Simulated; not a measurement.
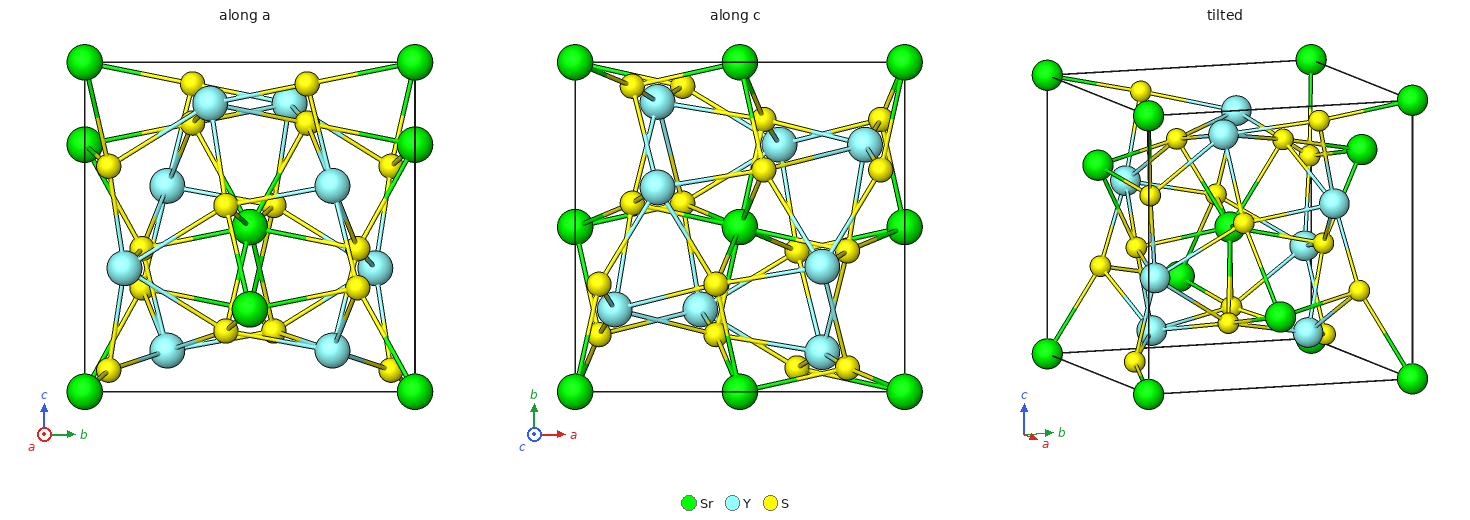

Structure drawing (ball-and-stick), viewed along the a axis, along the c axis and slightly off an axis. The frame is the conventional unit cell; atoms at its boundary are shown with their periodic copies.

Edges and angles: a = 8.55 Å, b = 8.55 Å, c = 8.53 Å, α = 90.00°, β = 90.00°, γ = 90.00°.

Bonds shown: S–Sr up to 3.67 Å, S–Y up to 3.46 Å (cut-off distances).

The composition is SrY₂S₄.

**Give the crystal system and centring.**

Body-centred tetragonal.

**Describe the coordination of Sr.**

Eight S at about 2.9 to 3.1 Å.

**Describe the connectivity.**

The bonds build a three-dimensional framework.

The model was built from a structure listed in the Materials Project. Earlier steps of the study may have refined or changed the cell and positions. It was run through an electronic-structure code as a DFT input.

Time and hardware: the run behind this (14 atoms in its input) took 52 s of wall time on one thread of Intel Xeon Platinum 8259CL (Skylake/Cascade Lake). The host was shared, and the program was a development build.
